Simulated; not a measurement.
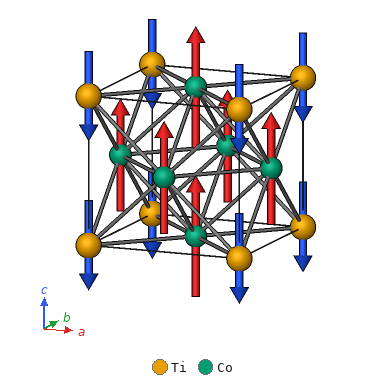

Structure drawing (ball-and-stick), viewed slightly off an axis. Lines trace the edges of the simulation cell. Arrows are the site magnetic moments above 0.25 μB; longer means larger, and red and blue are up and down (without spin-orbit coupling the axis itself is arbitrary).

This is the state reached for TiCo₃. Level of theory and settings: DFT PBE, scalar-relativistic, plane waves, PAW, a basis cut at 420 eV, Brillouin-zone sampling on a 14×14×14 mesh, Gaussian smearing of 0.1 eV, collinear spins.

### How are the moments ordered?

Ferrimagnetic (within this cell). Site moments: 1 Ti −0.4 μB and 3 Co +1.0 to +1.3 μB. The net spin moment of the whole cell is 2.7 μB, including what lies between the atoms and on sites without an arrow.

The initial geometry was a structure based on an entry of the Crystallography Open Database. It was relaxed with the program, DFT PBE, scalar-relativistic, plane waves, PAW under a constraint or pressure on the cell, so some stress remains.

The PBE cell relaxation behind this (4 atoms in its input) took 3.4 min (wall time) on one thread of AMD EPYC 9R45 (Zen 5), with a peak memory of 1.1 GiB. The host was shared with other jobs. The program was a development build.
